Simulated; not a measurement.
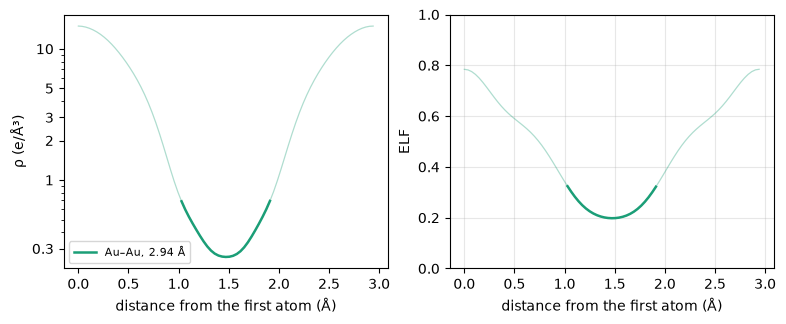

*Au. Valence electron density and ELF along straight lines between neighbouring atoms. Thin, pale parts lie inside the atomic spheres.*

Space group P-3m1; not relaxed (largest force 0.6 eV/Å); computed pressure about −2 GPa in this cell.

Level of theory: DFT PBE, scalar-relativistic, plane waves, PAW.

In a PAW calculation such maps are meaningful between the atoms, not at the nuclei.

```
Au
1.0
     2.07904   -2.07904    0.00000
     0.00000    2.07904   -2.07904
     8.60483    8.60483    8.60483
Au
6
Direct
  0.66667 0.33333 0.59731
  0.33333 0.66667 0.40269
  0.00000 0.00000 0.75839
  0.66667 0.33333 0.08054
  0.33333 0.66667 0.91946
  0.00000 0.00000 0.24161
```

What can be read from the curves?

Au–Au (2.94 Å): ρ at the midpoint is about 0.26 e/Å³; the ELF is about 0.20 at the midpoint (no localised pair shows between them).

A run of the PBE single point behind this (6 atoms in its input) took 51 s (wall time) on 2 threads of Arm Neoverse V1, with a peak memory of 1.1 GiB. The host was shared, and the program was a development build.
